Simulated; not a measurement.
A point defect in MgO. A set of calculations on one system.

Supercell: a = 7.59 Å, b = 7.59 Å, c = 11.10 Å, α = 107.13°, β = 107.13°, γ = 97.97°.

These are results of DFT PBE, scalar-relativistic, plane waves, PAW, not measurements.

Core electrons are frozen (PAW), so the maps are meaningful between the atoms, not at the nuclei.

### 1. The defect

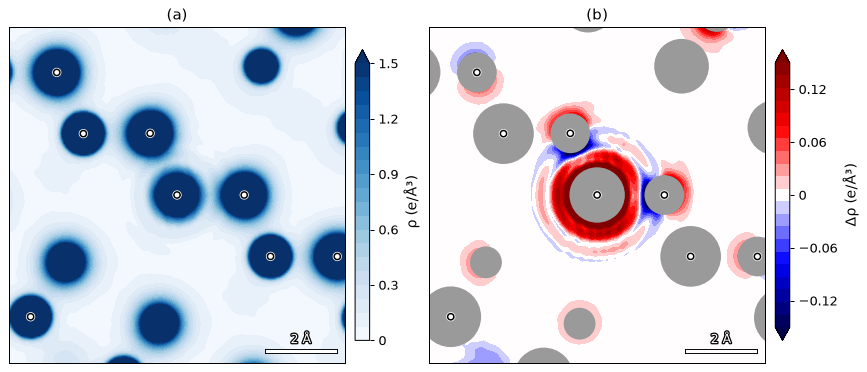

A point defect in MgO, in a 48-site supercell (relaxed): (a) valence pseudo-density and (b) its difference from the perfect crystal, on a plane through the defect site (centre) and two of its neighbours; periodic copies of the defect may show near the edges. Circles mark nuclei; grey discs cover the cores in (b).

Host space group P6_3mc; k mesh 2×2×2, Gaussian smearing of 0.05 eV; spin-polarised. The host cell comes from a database of computed structures, not from a measurement. Periodic copies of the defect are only 7.6 Å apart, so its states may overlap. The defect started at one place with small seeded moments; other sites and spin states weren't tried.

> Which defect is it: an oxygen vacancy, interstitial Li or Zn on a magnesium site?

Zn on a magnesium site: the site holds an atom whose density differs from that of its host twins. Counted by group, the number of valence electrons is unchanged (the map also holds the semicore shells that the PAW files keep).

### 2. States near the Fermi level

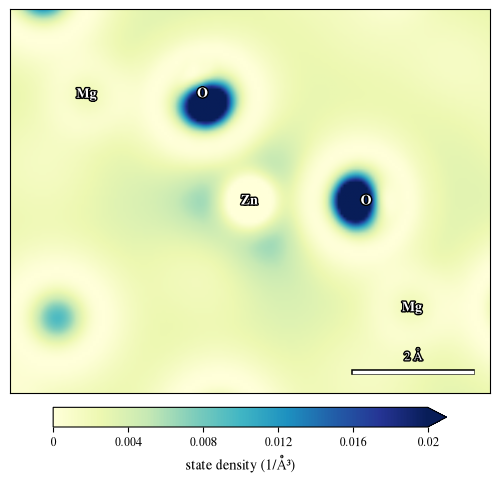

Zn on a magnesium site in MgO (48-site supercell, relaxed). Density of the Kohn–Sham states between +1.63 and +2.24 eV from the Fermi level (set midway between the highest filled and lowest empty level), scaled to one electron: a map on a plane through the defect site (centre) and two of its neighbours; periodic copies of the defect may show near the edges.

> Is this a localised defect state, and where does it sit?

The state is spread over much of the cell: about 20 % lies on the five atoms within 2.1 Å of the site, out of 48.
- Shares are sums over atomic cells sized by the Bader volumes.
- Projected on a minimal set of atomic orbitals, a measure other than the cells, its character is Mg 3s (65 %) and O 2s (30 %).
- The window holds 0.2 one-electron states a cell.
- The perfect supercell's gap on this k mesh is 3.5 eV (semilocal functionals narrow gaps, and a coarse mesh can miss the band edges).

### 3. Changing the charge

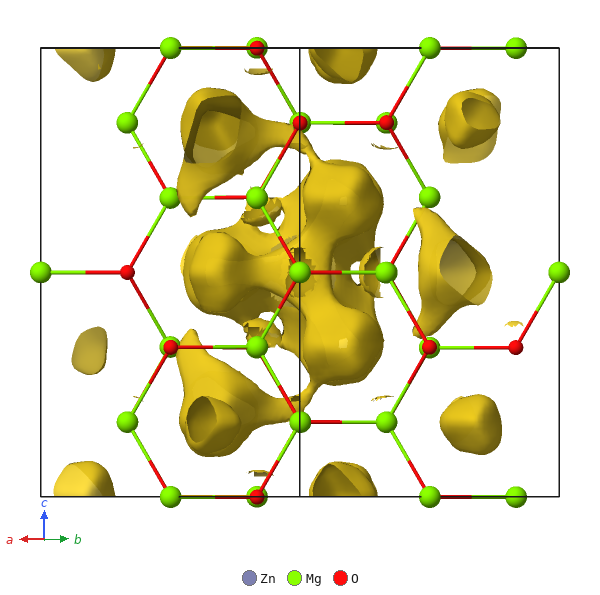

Zn on a magnesium site in MgO (48-site supercell, charge −1 at the neutral defect's positions). Change of density from the neutral defect, for each electron added, positive where density is gained: yellow surfaces at +0.003, none at −0.003 1/Å³, in the supercell (defect at the centre) seen along [110] (the regions close to the nuclei are left out). Cores are masked to 0.8 Å (Zn), 0.9 Å (Mg) and 0.6 Å (O).

Host space group P6_3mc; k mesh 2×2×2, Gaussian smearing of 0.05 eV; spin-polarised; the charge is compensated by a uniform background, with no correction for the cell's size. The host cell comes from a database of computed structures, not from a measurement. Periodic copies of the defect are only 7.6 Å apart, so its states may overlap. The defect started at one place with small seeded moments; other sites and spin states weren't tried.

> Does the defect hold the charge?

The map is the change of the whole density, so it holds the host's screening as well as the carrier: under 10 % of it stands above the even share that like atoms far from the site hold, and about 20 % lies on the five atoms within 2.1 Å of the site, out of 48. Shares are sums over atomic cells sized by the Bader volumes. Neither charge state keeps a moment in this calculation; in the one with an odd electron count both spins share partly filled bands, which isn't shown to be the ground state. The charged cell has no gap at its Fermi level and the moment changes by less than the charge: the charge is exchanged largely with partly filled bands or levels, so in this small cell it isn't a clean charge state of the defect, whatever the isolated defect does.

Run times: 5.6 min (neutral defect), 15 s (perfect supercell), 5 min (state densities) and 6 min (charged defect), on 4 threads of Arm Neoverse N1, with other jobs on the host.
